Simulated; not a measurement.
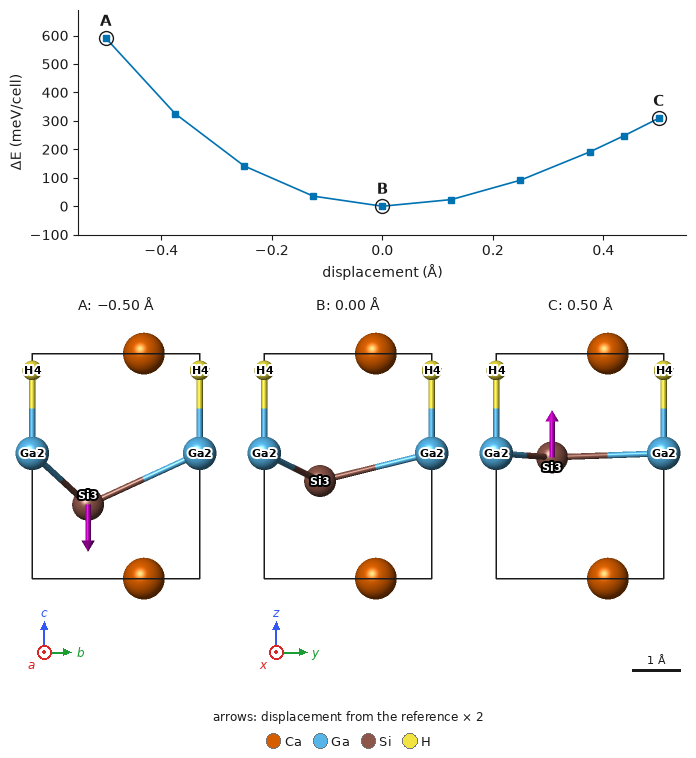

A scan of solid CaGaSiH (P3m1): the whole Si sublattice is shifted rigidly, along Cartesian [0 0 1], all else fixed. The lettered frames are marked on the plot. Style: ball-and-stick. Shown: the cell of the calculation, along the a axis. Purple arrows: displacements from the reference.

Computed with DFT PBEsol, scalar-relativistic, plane waves, PAW. (plane-wave cutoff 420 eV; k-point mesh 9 × 9 × 8; occupations gaussian; smearing width 0.03 eV; no spin polarisation). Energies (free energies at the smearing named) are counted from the cell as listed in its source, which wasn't relaxed.

> What does the scan show?

The lowest computed point lies at the displacement 0.00 Å (0 meV/cell). A fit over the points gives a curvature at zero of about 3.7 eV/Å² per cell. The well is lopsided: at ±0.5000 Å the energy is 1.9 times higher on the negative side. The distortion keeps the space group P3m1.

The computed points:

| displacement (Å) | ΔE (meV/cell) |
| --- | --- |
| −0.5000 | 590 |
| −0.3750 | 326 |
| −0.2500 | 142 |
| −0.1250 | 36 |
| 0.0000 | 0 |
| 0.1250 | 23 |
| 0.2500 | 92 |
| 0.3750 | 191 |
| 0.4375 | 248 |
| 0.5000 | 309 |

Run times: 9 of the runs behind this (PBEsol single point; inputs of 4 atoms) needed 10 to 15 s of wall time each (median 10 s), on one thread of Arm Neoverse V2 (where recorded). Launch command of the longest: `dft run input.yaml --threads 1 --pin off --max-ram 2560MiB --backend cpu --events-out ev --progress --plain --runs-dir out`. Some hosts were shared with other jobs. The program was a development build.
